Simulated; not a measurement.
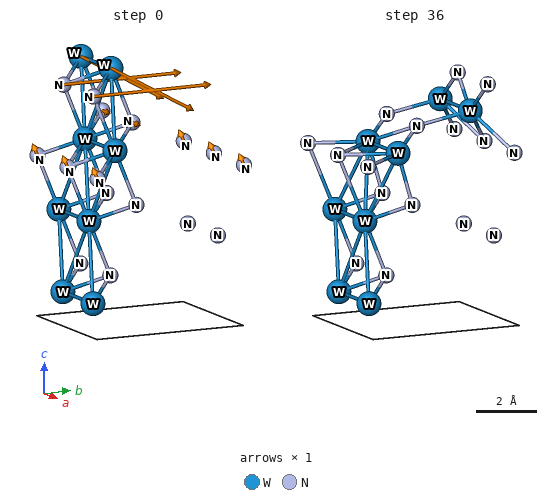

The structure of a slab of composition W$_{2}$N$_{3}$ (cut from the R-3m phase) before (left) and after (right) a constrained relaxation, at one scale. The orange arrows give the displacements, at their true length.

Style: ball-and-stick. Shown: the 2 × 1 repeat of the cell, outlined in the plane, without the vacuum, slightly off an axis.

Case: clean slab, lower half held. The slab is the (1 0 1) face of WN2. 5 atoms are held fixed.

All numbers below come from an electronic-structure code, DFT PBE, scalar-relativistic, plane waves, PAW. Set-up: plane-wave cutoff 420 eV; k-point mesh 10 × 5 × 1; occupations gaussian; smearing width 0.05 eV; no spin polarisation; dipole correction; atoms relaxed in a fixed cell; force threshold 0.03 eV/Å; at most 70 steps.

> What changed between the two?

The run was cut off at its time limit before the relaxation converged, so the last structure is only a point on the way. Over 36 geometry steps the energy falls by 3.177 eV per cell of the calculation. Largest force component left free by the constraints: 4.4 eV/Å at the start, 1 eV/Å at the end. An N atom moves most: 4.23 Å within the plane. By element the largest moves are N 4.23 Å, W 3.37 Å. The cell stays as it was. Among the contacts that change: N–W 5.556 → 2.237 Å, W–W 5.965 → 2.868 Å, N–W 2.029 → 3.890 Å, W–W 3.018 → 3.637 Å. New near contacts form, among them: N–W (5.56 → 2.24 Å). Near contacts open, among them: N–W (2.03 → 3.89 Å). Bond angles that change, for instance: W–N–W 96.1° → 130.4°, W–N–W 96.1° → 78.2°, N–W–N 83.9° → 100.0°. Cost: 29 min on 2 threads of Arm Neoverse V1 (shared host), peak memory 0.85 GiB.
